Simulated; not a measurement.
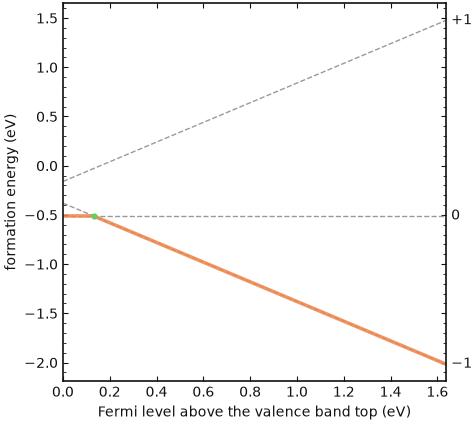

How it was computed, with an electronic-structure code: charge states of a point defect in a periodic supercell, each relaxed, energies over the elements' standard states with the Fermi level at the host's valence band top, point-charge and potential alignment terms added, no band filling term, levels over that top; plane waves with PAW datasets; energies extrapolated to zero smearing. Level: PBE, allowed.

- host atoms in supercell: 48
- wave cutoff: 420 eV
- k mesh: 2×2×2
- occupations: Gaussian
- smearing width: 0.01 eV
- k shift: (0.5, 0.5, 0.5) (mesh steps)
- start displacement: 0 Å
- defect kind: substitution
- removed element: W
- added element: Nb
- defect place: (0.0007, 0.0007, 0.0007) (fraction of the host cell vector)
- host gap: 1.635 eV
- static dielectric xx yy zz: (11.59, 11.59, 3.21)

Cell as given: a = 7.698 Å, b = 7.698 Å, c = 7.698 Å, α = 23.90°, β = 23.90°, γ = 23.90°; 3 atoms.

**Figure.** Formation energy of each charge state against the Fermi level for substitution (removed W, added Nb) in WS₂. The thick line follows the lowest charge state; the axis spans the host's computed gap.

The stable charge changes at 0.13 eV (0/−1) above the valence band top. Of the charges run, the lowest is 0 at the valence band top, −1 at mid-gap and −1 at the conduction band bottom, 1.64 eV higher. With the Fermi level at mid-gap the formation energy is −1.2 eV against the elements' standard states.

Keep in mind: a crossing between the sampled k points may be missed; charged cell in a neutralising background; coarse k mesh; small supercell; symmetry that the supercell leaves at the site kept.

Wall times with 48 atoms in the input: PBE single point, 14 s on 4 threads of Intel Xeon Platinum 8559C (Emerald Rapids); PBE relaxation (3 runs), 1.8 to 7.6 min each on 4 threads of Arm Neoverse V2. Launch command: `dft run input.yaml --threads 4 --pin off --max-ram 6144MiB --backend cpu --events-out ev --progress --plain --runs-dir out`. Each time covers all that its run computed. The machines were shared, so the times are rough. The program was a development build.
